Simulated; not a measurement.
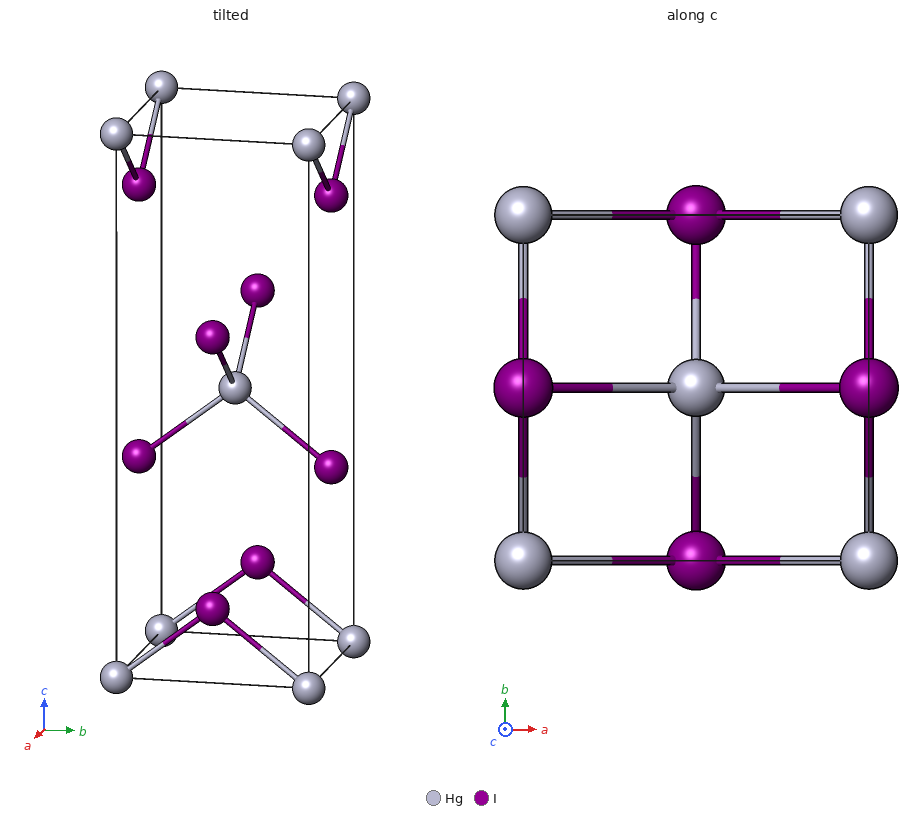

The figure gives a ball-and-stick picture of the atoms, viewed slightly off an axis and along the c axis. The parallelepiped is the conventional unit cell. Cell: a = 4.40 Å, b = 4.40 Å, c = 12.48 Å, α = 90.00°, β = 90.00°, γ = 90.00°.

The model is a structure as deposited in the Crystallography Open Database, scaled to 103.0 % of the listed volume; its atoms and cell weren't optimised. It went into a calculation with the program.

> Describe the arrangement of the atoms.

The formula is HgI2. It is primitive tetragonal, space group P4_2/nmc (No. 137). Atoms per cell: 6 (2 Hg, 4 I). Each Hg is bonded to four I in a tetrahedral arrangement at about 2.8 Å. Each I atom has two Hg in a bent arrangement at about 2.8 Å around it. The bonds build HgI2 layers parallel to (001).

Results below were computed with DFT, PAW plane waves, r2SCAN; the settings were 500 eV cutoff, 6×6×2 k-points, Gaussian smearing of 0.04 eV, no spin polarisation.

> How large a gap does the method give, if there is one?

A semiconductor at this level, with a gap of 1.64 eV on the k-mesh.

> How charged are the atoms, by the Bader scheme?

Hg +0.44 e; I -0.22 e.

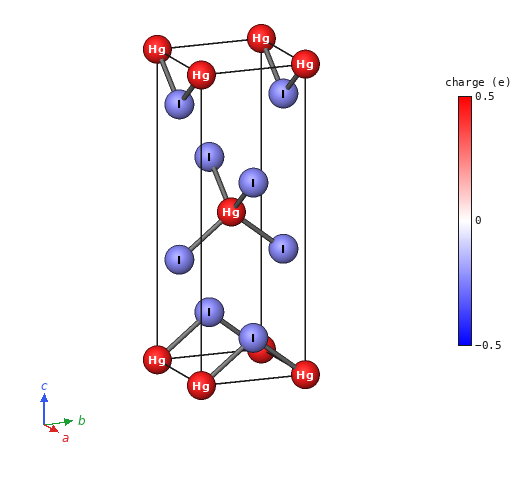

The atoms coloured by those charges. The run's cell of 6 atoms is drawn.

> Does this geometry sit at a stationary point of the energy?

No. The largest force is 0.39 eV/Å, on I. The pressure is 1.8 GPa, so the cell would expand.

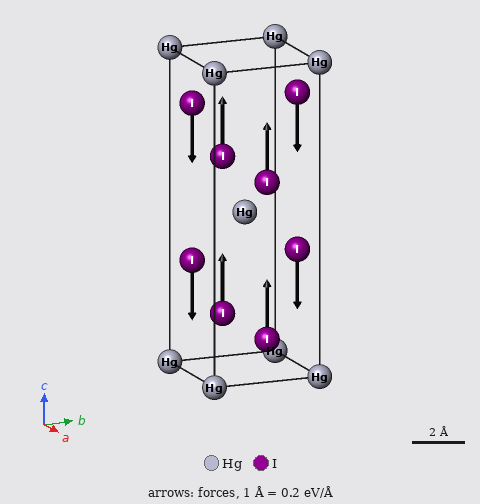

The forces as arrows. The run's cell of 6 atoms is drawn.

Time and hardware: the run behind this (6 atoms in its input) took 2.1 min (wall time) on one thread (processor not recorded). The program was a development build.
